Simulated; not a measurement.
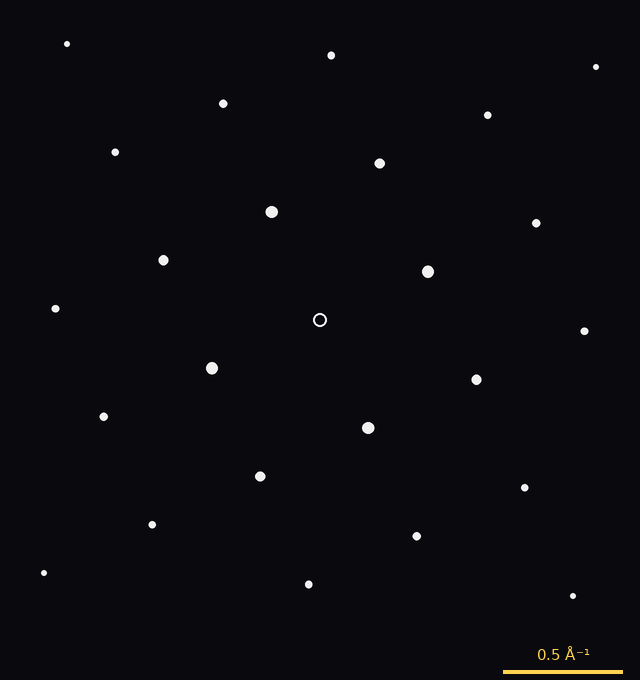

Kinematic zone-axis pattern, calculated for 200 keV electrons with B = 0.3 Å².

Phase: Fe, space group Im-3m (No. 229), a = 2.831 Å. Structure: the geometry relaxed with the program, DFT PBE, scalar-relativistic, plane waves, PAW.

Which low-index zone axis gives this pattern?

Answer. The spots form a square net with both shortest vectors at d = 2.00 Å, 90.0° apart. They index as 1 -1 0 and 1 1 0, so the zone axis is [001] (or an equivalent direction of <001>).

Which reflections of this zone are missing, and why?

Answer. The lattice centring (I) removes all reflections that break h + k + l = 2n.

Time and hardware: the PBE cell relaxation behind this took 9.5 min on one thread (processor not recorded). The program was a development build.
